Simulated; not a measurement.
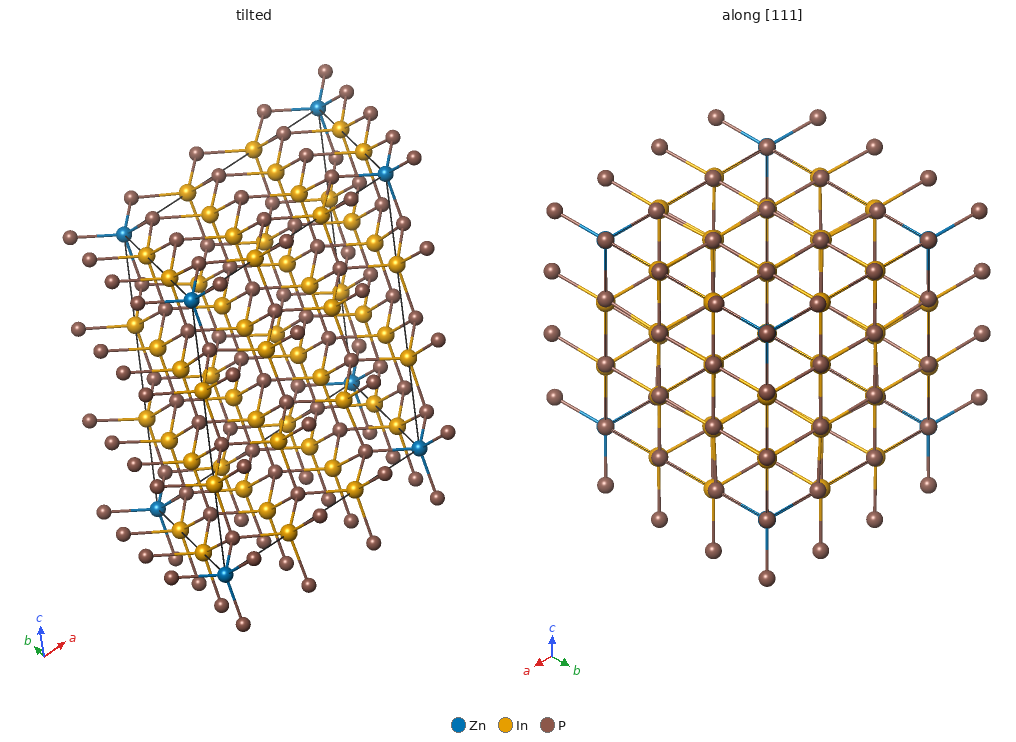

The crystal in a ball-and-stick representation, seen slightly off an axis and along [111]. Atoms at the boundary of the simulation cell (the box) are drawn once for each face, edge or corner they touch. Some atoms of the next cells are drawn as well. Cell: a = 12.643 Å, b = 12.643 Å, c = 12.643 Å, α = 60.00°, β = 60.00°, γ = 60.00°.

The material is ZnIn₂₆P₂₇. It has 54 atoms to the cell (1 Zn, 26 In, 27 P). Zn is coordinated by four P in a tetrahedral arrangement at about 2.4 Å. Each In atom has four P in a tetrahedral arrangement at about 2.6 Å around it. The bonds build a three-dimensional framework.

Starting structure: a structure listed in the Materials Project, repeated into a supercell with a point defect put in. The atoms were relaxed in a fixed cell with DFT PBE, scalar-relativistic, plane waves, PAW.

Run time: the PBE relaxation behind this (54 atoms in its input) needed 15 min of wall time on 8 threads of Intel Xeon at 2.5 GHz (Skylake/Cascade Lake), with a peak memory of 16 GiB. The host was shared, so the time is rough. The program was a development build.
